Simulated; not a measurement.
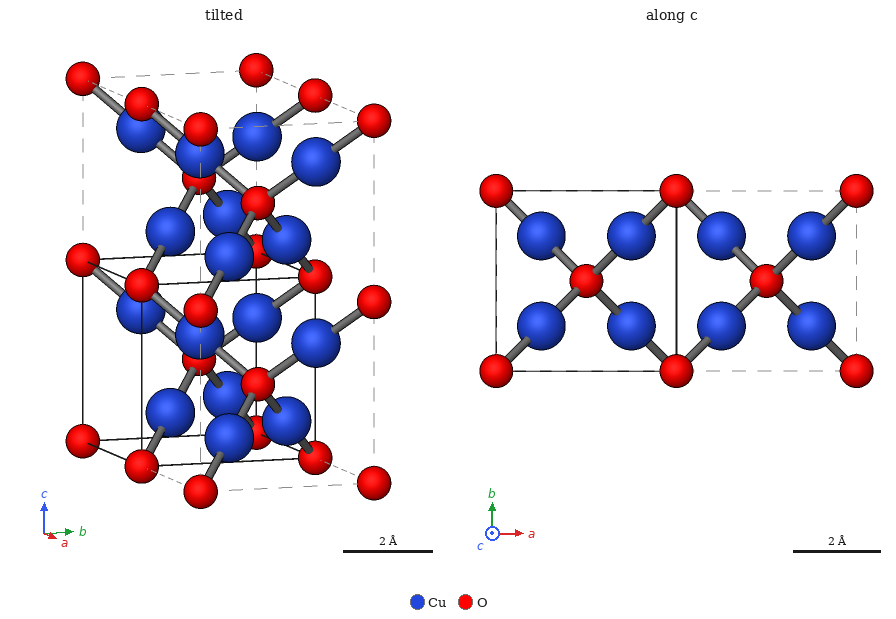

Ball-and-stick drawing of the structure, looking slightly off an axis and along the c axis. The picture spans 2×1×2 cells, one simulation cell being drawn with solid lines.

Input used:
```yaml
crystal:
  lattice:
    - [4.1611586922, 0.0, 0.0]
    - [0.0, 4.1611586922, 0.0]
    - [0.0, 0.0, 4.1611586922]
  atoms:
    - { symbol: Cu, position: [0.25, 0.25, 0.75] }
    - { symbol: Cu, position: [0.75, 0.25, 0.25] }
    - { symbol: Cu, position: [0.25, 0.75, 0.25] }
    - { symbol: Cu, position: [0.75, 0.75, 0.75] }
    - { symbol: O, position: [0.5, 0.5, 0.5] }
    - { symbol: O, position: [0.0, 0.0, 0.0] }
kpoints:
  mp_grid: { grid: [6, 6, 6] }
hamiltonian:
  xc: r2scan
scf:
  occupations: { method: fixed }
dielectric: {}
```

Run with an electronic-structure code, DFT, r2SCAN, plane waves, PAW and these settings: 500 eV cutoff, k-grid 6×6×6, no spin polarisation.

Classify it as metallic or gapped, with the value.

A semiconductor at this level, with a gap of 0.94 eV, direct.

What is the mean of the ε∞ tensor's diagonal?

ε∞ averages 8.9.

Provenance: a structure listed in the Materials Project. The cell was then strained or its atoms displaced on purpose. A calculation with the program used it as input.

Run time: the run behind this (6 atoms in its input) took 32 s of wall time on one NVIDIA H100 GPU, with 2 threads of AMD EPYC 7R13 (Zen 3). The host was shared, and the program was a development build.
